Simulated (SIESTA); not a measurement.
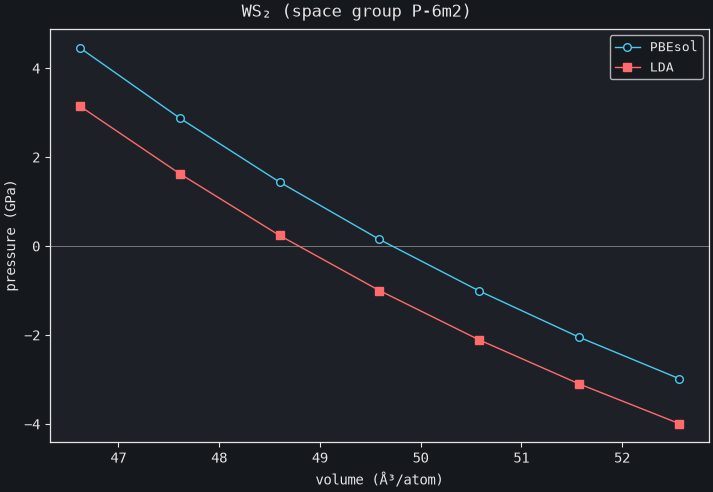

How it was computed, with SIESTA 5.4.2: DFT in numerical atomic orbitals with pseudopotentials, no spin polarisation; energies at scaled volumes of the given cell, shape and fractions fixed, counted from the fit's minimum, third-order Birch-Murnaghan fit. All runs: no spin polarisation.

k mesh 10×10×2; occupations Fermi–Dirac; smearing width 0.05 eV; potentials PseudoDojo 0.4 standard, converted to PSML, two zetas on semicore shells.

Caption: Pressure against volume, with one curve for each functional, for WS₂ (space group P-6m2).

The fitted equilibrium volumes, smallest first, are LDA 48.781, PBEsol 49.711 Å³/atom. The fitted bulk moduli, smallest first, are PBEsol 60.4, LDA 62.9 GPa. For PBEsol, the pressure falls from 4.46 GPa at volume 46.62 Å³/atom to −2.98 GPa at 52.57 Å³/atom, and changes sign near 49.72 Å³/atom. For LDA, the pressure falls from 3.15 GPa at volume 46.62 Å³/atom to −3.99 GPa at 52.57 Å³/atom, and changes sign near 48.79 Å³/atom.

Caveats: mulliken charges mean little with such far-reaching orbitals; short basis over semicore shells; the atomic fractions, and in a volume scan the shape, are frozen while scaling, which makes layered, chain and framework solids too stiff.

Wall time of the runs with 3 atoms in the input: PBEsol single point (7 runs), 32 to 34 s each; LDA single point (7 runs), 41 to 43 s each; PBEsol equation of state, 3.8 min; LDA equation of state, 4.9 min. They ran on one thread of Arm Neoverse V2 or Intel Xeon Platinum 8375C (Ice Lake). The times give a sense of scale, and aren't a controlled comparison. The hosts were shared, so the times are rough.
